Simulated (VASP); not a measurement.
Run report: Rh, geometry relaxation (part 1 of 2)

- system: Rh (2 atoms in the cell)
- method: Kohn-Sham DFT of a periodic cell, SCAN with rVV10, VASP PAW PBE potentials, minimal (VASP 6.6.1)

The structure derives from an entry of the Crystallography Open Database. The run did not end well. It belongs to a series of runs on one base structure; here: cell strained at random at fixed volume.

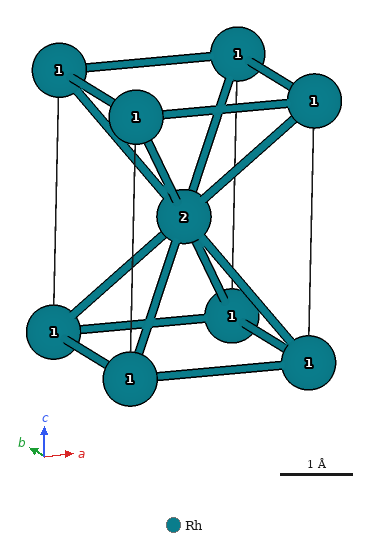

**Figure 1.** The input geometry (ball-and-stick view of the reduced cell, seen slightly off an axis; atoms are numbered from 1 in the order of the input).

### INCAR
```
PREC     = Accurate       # precision mode
ENCUT    = 580            # plane-wave cutoff, eV
EDIFF    = 1E-6           # SCF threshold, eV
ISMEAR   = 1              # smearing method
SIGMA    = 0.1            # smearing width, eV
LREAL    = False          # projectors in reciprocal space
LASPH    = True           # aspherical terms in the spheres
NELM     = 80             # most SCF steps
ALGO     = Normal         # electronic algorithm
ISIF     = 3              # what is computed and relaxed
LWAVE    = False          # write WAVECAR
LCHARG   = False          # write CHGCAR
ISPIN    = 2              # spin polarisation
MAGMOM   = 0.6 -0.3       # initial moments
LORBIT   = 11             # projections on sites
LMAXMIX  = 4              # l up to which the mixer works
METAGGA  = SCAN           # meta-GGA
LMIXTAU  = True         
LUSE_VDW = True         
IVDW_NL  = 2            
BPARAM   = 15.7         
CPARAM   = 0.0093       
IBRION   = 2              # ionic algorithm
NSW      = 40             # ionic steps
EDIFFG   = -0.02          # ionic threshold
```

### KPOINTS
```
Automatic mesh
0
Gamma
  7 10 12
```

### POSCAR
```
Rh
1.0
    1.8625930000      1.9159060000      3.8527810000
    1.9412610000     -1.8502840000     -0.0721450000
    1.9246520000      1.8336750000      0.0100860000
Rh
2
Direct
    0.0041340000      0.9993670000      0.9941800000
    0.5041340000      0.4993670000      0.9941800000
```

Run on 1 thread of Intel Xeon (Sapphire Rapids), 256 GiB of memory available, shared host.

Launch command:
```bash
cat potpaw_PBE.64/Rh/POTCAR > POTCAR
mpirun -np 1 vasp_std > vasp.out
```

### OSZICAR
```
N       E                     dE             d eps       ncg     rms          rms(c)
DAV:   1     0.477614869646E+02    0.47761E+02   -0.93540E+03 21944   0.146E+03
DAV:   2    -0.720175827390E+02   -0.11978E+03   -0.11210E+03 23414   0.296E+02
DAV:   3    -0.741855201441E+02   -0.21679E+01   -0.21370E+01 25464   0.456E+01
DAV:   4    -0.741980761181E+02   -0.12556E-01   -0.12554E-01 25059   0.335E+00
DAV:   5    -0.741982639779E+02   -0.18786E-03   -0.18786E-03 26284   0.427E-01    0.182E+01
DAV:   6    -0.671396076846E+02    0.70587E+01   -0.44348E+00 27474   0.231E+01    0.587E+00
DAV:   7    -0.673336337409E+02   -0.19403E+00   -0.39306E+00 28154   0.251E+01    0.402E+00
DAV:   8    -0.673023460010E+02    0.31288E-01   -0.38862E-01 27399   0.847E+00    0.218E+00
DAV:   9    -0.673278500498E+02   -0.25504E-01   -0.26788E-01 26809   0.628E+00    0.147E+00
DAV:  10    -0.673230859739E+02    0.47641E-02   -0.56833E-02 26537   0.316E+00    0.769E-01
DAV:  11    -0.673251006825E+02   -0.20147E-02   -0.99067E-03 30358   0.118E+00    0.424E-01
DAV:  12    -0.673233505520E+02    0.17501E-02   -0.49603E-03 27724   0.891E-01    0.152E-01
DAV:  13    -0.673230002824E+02    0.35027E-03   -0.24100E-03 27694   0.527E-01    0.679E-02
DAV:  14    -0.673231416992E+02   -0.14142E-03   -0.72584E-04 24939   0.362E-01    0.211E-02
DAV:  15    -0.673231500514E+02   -0.83522E-05   -0.20546E-05 25454   0.534E-02    0.160E-02
DAV:  16    -0.673231540255E+02   -0.39741E-05   -0.12631E-05 25649   0.462E-02    0.138E-02
DAV:  17    -0.673231522279E+02    0.17976E-05   -0.75702E-06 27935   0.307E-02    0.301E-03
DAV:  18    -0.673231534309E+02   -0.12030E-05   -0.28563E-07 11927   0.708E-03    0.189E-03
DAV:  19    -0.673231545141E+02   -0.10831E-05   -0.82612E-08 13212   0.355E-03    0.490E-04
DAV:  20    -0.673231548142E+02   -0.30012E-06   -0.35503E-08 11602   0.217E-03
   1 F= -.67323155E+02 E0= -.67323337E+02  d E =-.673232E+02  mag=     0.0001
       N       E                     dE             d eps       ncg     rms          rms(c)
DAV:   1    -0.679739365842E+02   -0.65078E+00   -0.37381E+01 22324   0.569E+01    0.607E+00
DAV:   2    -0.673622097070E+02    0.61173E+00   -0.10676E+00 25499   0.110E+01    0.179E+00
```

### Parts of OUTCAR
```
PREC = Accurate
   ENCUT = 580
   EDIFF = 1E-6
   ISMEAR = 1
   LREAL = False
   LASPH = True
   NELM = 80
   ISIF = 3
   ISPIN = 2
   LORBIT = 11
   METAGGA = SCAN
   IVDW_NL = 2
   BPARAM = 15.7
   IBRION = 2
   NSW = 40
   EDIFFG = -0.02

 ion  position               nearest neighbor table
   1  0.004  0.999  0.994-   2 2.60   2 2.60   2 2.68   2 2.68   2 2.72   2 2.72   2 2.77   2 2.77

   2  0.504  0.499  0.994-   1 2.60   1 2.60   1 2.68   1 2.68   1 2.72   1 2.72   1 2.77   1 2.77

  LATTYP: Found a triclinic cell.
 ALAT       =     3.6849140709
 B/A-ratio  =     0.7214106198
 C/A-ratio  =     1.0431927701
 COS(alpha) =     0.0068599112
 COS(beta)  =     0.0437664060
 COS(gamma) =     0.6864255458

  Lattice vectors:

 A1 = (   0.0166090000,  -3.6839590000,  -0.0822310000)
 A2 = (  -1.9246520000,  -1.8336750000,  -0.0100860000)
 A3 = (   0.0620590000,  -0.0822310000,  -3.8426950000)

Analysis of symmetry for initial positions (statically):
=====================================================================
 Subroutine PRICEL returns following result:

  LATTYP: Found a triclinic cell.
 ALAT       =     2.6583361439
 B/A-ratio  =     1.0088022370
 C/A-ratio  =     1.0419073370
 COS(alpha) =     0.0058057055
 COS(beta)  =     0.4984011468
 COS(gamma) =     0.5245899917

  Lattice vectors:

 A1 = (   1.9246520000,   1.8336750000,   0.0100860000)
 A2 = (   1.9019270000,   0.0328110000,   1.8903180000)
 A3 = (   1.9639860000,  -0.0494200000,  -1.9523770000)

   2 primitive cells build up your supercell.

 Routine SETGRP: Setting up the symmetry group for a
 triclinic supercell.

 Subroutine GETGRP returns: Found  2 space group operations
 (whereof  1 operations were pure point group operations)
 out of a pool of  2 trial point group operations.

The static configuration has the point symmetry C_1 .
 The point group associated with its full space group is S_2 .

Analysis of symmetry for dynamics (positions and initial velocities):
=====================================================================
 Subroutine PRICEL returns following result:

  LATTYP: Found a triclinic cell.
 ALAT       =     2.6583361439
 B/A-ratio  =     1.0088022370
 C/A-ratio  =     1.0419073370
 COS(alpha) =     0.0058057055
 COS(beta)  =     0.4984011468
 COS(gamma) =     0.5245899917

  Lattice vectors:

 A1 = (   1.9246520000,   1.8336750000,   0.0100860000)
 A2 = (   1.9019270000,   0.0328110000,   1.8903180000)
 A3 = (   1.9639860000,  -0.0494200000,  -1.9523770000)

   2 primitive cells build up your supercell.

 Routine SETGRP: Setting up the symmetry group for a
 triclinic supercell.

 Subroutine GETGRP returns: Found  2 space group operations
 (whereof  1 operations were pure point group operations)
 out of a pool of  2 trial point group operations.

The dynamic configuration has the point symmetry C_1 .
 The point group associated with its full space group is S_2 .

Analysis of structural, dynamic, and magnetic symmetry:
=====================================================================
 Subroutine PRICEL returns:
 Original cell was already a primitive cell.

 Routine SETGRP: Setting up the symmetry group for a
 triclinic supercell.

 Subroutine GETGRP returns: Found  2 space group operations
 (whereof  1 operations were pure point group operations)
 out of a pool of  2 trial point group operations.

The overall configuration has the point symmetry C_1 .
 The point group associated with its full space group is S_2 .

 Subroutine INISYM returns: Found  2 space group operations
 (whereof  1 operations are pure point group operations),
 and found     1 'primitive' translations

----------------------------------------------------------------------------------------

                                     Primitive cell

  volume of cell :      27.3430

  direct lattice vectors                    reciprocal lattice vectors
     1.862593000  1.915906000  3.852781000     0.004155677 -0.005794309  0.260425136
     1.941261000 -1.850284000 -0.072145000     0.257668661 -0.270507511  0.009949986
     1.924652000  1.833675000  0.010086000     0.255660526  0.278449362 -0.262063768

  length of vectors
     4.688695972  2.682769101  2.658336144     0.260522735  0.373719754  0.459971488

  position of ions in fractional coordinates (direct lattice)
     0.004134000  0.999367000  0.994180000
     0.504134000  0.499367000  0.994180000

  ion indices of the primitive-cell ions
   primitive index   ion index
                 1           1
                 2           2

----------------------------------------------------------------------------------------

 KPOINTS: Automatic mesh

Automatic generation of k-mesh.
 Grid dimensions read from file:
 generate k-points for:    7   10   12

 Generating k-lattice:

  Cartesian coordinates                     Fractional coordinates (reciprocal lattice)
     0.000593668 -0.000827758  0.037203591     0.142857143  0.000000000  0.000000000
     0.025766866 -0.027050751  0.000994999    -0.000000000  0.100000000 -0.000000000
     0.021305044  0.023204113 -0.021838647     0.000000000  0.000000000  0.083333333

  Length of vectors
     0.037217534  0.037371975  0.038330957

  Shift w.r.t. Gamma in fractional coordinates (k-lattice)
     0.000000000  0.000000000  0.000000000

 Subroutine IBZKPT returns following result:
 ===========================================

 Found    422 irreducible k-points:

 Following reciprocal coordinates:
            Coordinates               Weight
  0.000000  0.000000  0.000000      1.000000
  0.142857 -0.000000 -0.000000      2.000000
  0.285714 -0.000000 -0.000000      2.000000
  0.428571 -0.000000 -0.000000      2.000000
 -0.000000  0.100000 -0.000000      2.000000
  0.142857  0.100000 -0.000000      2.000000
  0.285714  0.100000 -0.000000      2.000000
  0.428571  0.100000 -0.000000      2.000000
 -0.428571  0.100000 -0.000000      2.000000
 -0.285714  0.100000  0.000000      2.000000
 -0.142857  0.100000  0.000000      2.000000
 -0.000000  0.200000 -0.000000      2.000000
  0.142857  0.200000 -0.000000      2.000000
  0.285714  0.200000 -0.000000      2.000000
  0.428571  0.200000 -0.000000      2.000000
 -0.428571  0.200000 -0.000000      2.000000
 -0.285714  0.200000  0.000000      2.000000
 -0.142857  0.200000 -0.000000      2.000000
 -0.000000  0.300000 -0.000000      2.000000
  0.142857  0.300000 -0.000000      2.000000
  0.285714  0.300000 -0.000000      2.000000
  0.428571  0.300000 -0.000000      2.000000
 -0.428571  0.300000 -0.000000      2.000000
 -0.285714  0.300000 -0.000000      2.000000
 [... further k-points ...]
```

The VASP run behind this (2 atoms in its input) was stopped at its time limit on one MPI rank of Intel Xeon Platinum 8488C (Sapphire Rapids).
